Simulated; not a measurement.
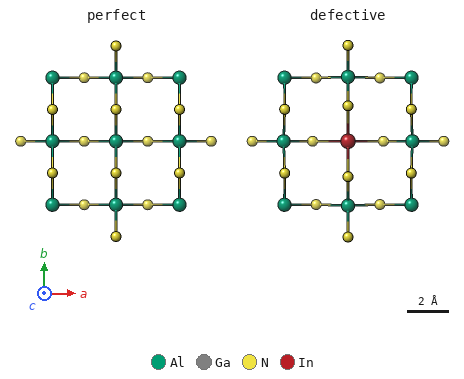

Left: perfect AlGaN$_{2}$. Right: the same region with one point defect, after relaxing the atoms in a supercell of 32 sites. A ball-and-stick model of the atoms within 5.4 Å of one point, in a slice 3.4 Å thick across the line of sight, seen along the c axis.

Computed with DFT PBE, scalar-relativistic, plane waves, PAW. (plane-wave cutoff 420 eV; k-point mesh 2 × 2 × 2; occupations gaussian; smearing width 0.01 eV; mesh shifted by (0.5, 0.5, 0.5); collinear spin) The cell is small and the k-mesh coarse, so the numbers are rough. A uniform background neutralises the charged cell. The axes drawn are those of the host's conventional cell.

> What kind of defect was made?

An aluminium atom is replaced by indium.

The charge state of the cell is −1.

> How does the lattice respond?

In the host the Al atom has 4 N at 1.91 Å; the In atom ends with 4 N at 2.13 Å. Of the host's atoms, a nitrogen atom moves furthest from its site, by 0.22 Å.

Wall-clock times with 32 atoms in the input, where recorded: PBE single point, 12 s; PBE relaxation, 2.2 min. They ran on 4 threads of Arm Neoverse N1. This isn't a like-for-like benchmark. The machines were shared, and the program was a development build.
